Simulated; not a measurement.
Consider ZrO₂.

```
Zr O
1.0
     3.65004    3.65004    0.10788
     3.54216   -3.54216    0.00000
    -0.07766   -0.07766   -5.17700
Zr O
4 8
Direct
  0.00000 0.25000 0.75000
  0.50000 0.75000 0.75000
  0.00000 0.75000 0.25000
  0.50000 0.25000 0.25000
  0.25000 0.00000 0.54700
  0.75000 0.50000 0.54700
  0.25000 0.00000 0.04700
  0.75000 0.50000 0.04700
  0.25000 0.50000 0.45300
  0.75000 0.00000 0.45300
  0.25000 0.50000 0.95300
  0.75000 0.00000 0.95300
```

Space group C2/c; changed on purpose from its base cell (equal xy, yz and zx shear strains of +3 %, PAW files); not relaxed (largest force 0.4 eV/Å); computed pressure about 6 GPa in this cell.

Theory: DFT, PBE, PAW with the program's default frozen-core files, scalar-relativistic.

Q: What can the converged valence pseudo-density and electron localisation function tell about the bonding?

A: Zr–O (2.06 Å): the density is about 0.76 e/Å³ at the midpoint; the ELF peaks at about 0.85 in the valence shell of O, 0.6 Å from its nucleus, and drops to about 0.25 between the two atoms; no localised pair shows between them.
Zr–O (2.11 Å): the density is about 0.66 e/Å³ at the midpoint; the ELF peaks at about 0.85 in the valence shell of O, 0.6 Å from its nucleus, and drops to about 0.20 between the two atoms (no localised pair shows between them).
Zr–O (2.33 Å): ρ is about 0.38 e/Å³ halfway; the ELF peaks at about 0.85 in the valence shell of O, 0.6 Å from its nucleus, and drops to about 0.15 between the two atoms: no localised pair shows between them.

Q: Metal or insulator at this level of theory?

A: It is gapped, with a Kohn–Sham gap of 4.0 eV on the k-point mesh, an upper bound to the gap of this method.

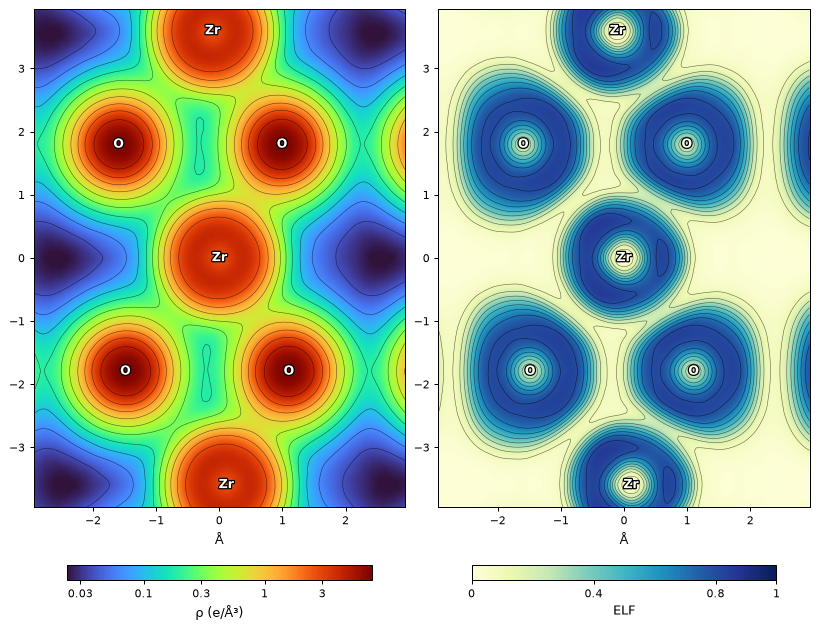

Computed valence pseudo-density and electron localisation function on the (11̄0) plane of the conventional cell, in this order. 

The density is the valence pseudo-density of a PAW calculation; it isn't the true density close to the nuclei.

Cost: the run behind this (6 atoms in its input) took 2.7 s on 2 threads of Intel Xeon 6975P-C (Granite Rapids), with a peak memory of 0.48 GiB. Command: `dft run input.yaml --threads 2 --pin off --max-ram 6144MiB --backend cpu --events-out ev --progress --plain --runs-dir out`. The host was shared, and the program was a development build.
